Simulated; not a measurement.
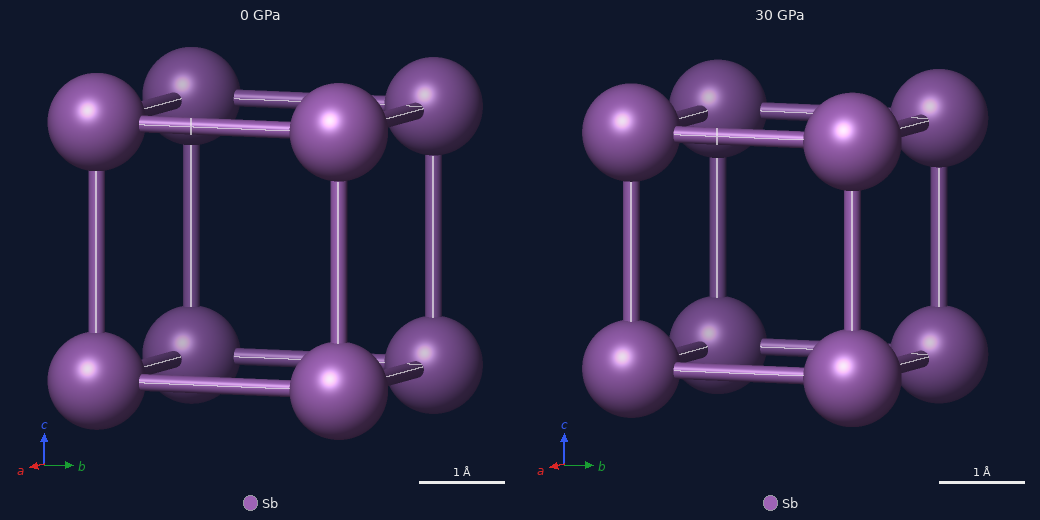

Sb, simple cubic (α-Po type), space group Pm-3m (No. 221), relaxed (cell and atoms) under a series of hydrostatic pressures; the conventional cell is drawn at the lowest and the highest, to one scale (sticks follow a distance rule). The start was a structure as deposited in the Crystallography Open Database. This isn't the form of Sb at room conditions, which is rhombohedral.

Alike in all runs: unnamed code; functional PBEsol; potentials built-in PAW; cutoff 420 eV; k mesh 8 × 8 × 8 on the run's cell of 1 atom; occupations fermi-dirac, width 0.05 eV; no spin polarisation; no spin-orbit coupling.

| pressure (GPa) | volume (Å³/atom) | a (Å) |
| --- | --- | --- |
| 0.0 | 28.891 | 3.068 |
| 2.0 | ? | ? |
| 5.0 | 26.981 | 2.999 |
| 10.0 | 25.466 | 2.942 |
| 20.0 | 23.436 | 2.862 |
| 30.0 | 22.005 | 2.802 |

Fit a third-order Birch-Murnaghan equation to the rows given and use it to fill in the volume that is left out.

Answer. The fit gives V0 = 28.92 Å³/atom, B0 = 60 GPa and B0′ = 4.4, which puts the volume at 2.0 GPa at 28.03 Å³/atom. The run gave volume 28.058 Å³/atom; a 3.039 Å.

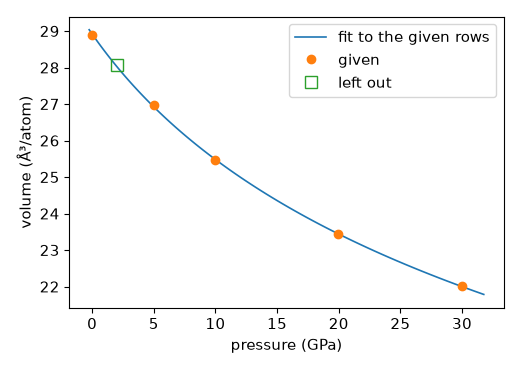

Volume against pressure, with the fit. The structure was kept in its own symmetry, so a change to another phase within this range wouldn't be seen.

Caveat: the plane-wave basis is chosen anew once the cell has moved, so the energies of steps on either side of that aren't comparable.

Cost: 6 timed runs behind this (PBEsol cell relaxation) took 2.4 to 3.2 s of wall time each (median 2.7 s), on 2 threads of Arm Neoverse V2. Launch command: `dft run input.yaml --threads 2 --pin off --max-ram 5632MiB --backend cpu --events-out ev --progress --plain --runs-dir out`. The hosts were shared, and the program was a development build.
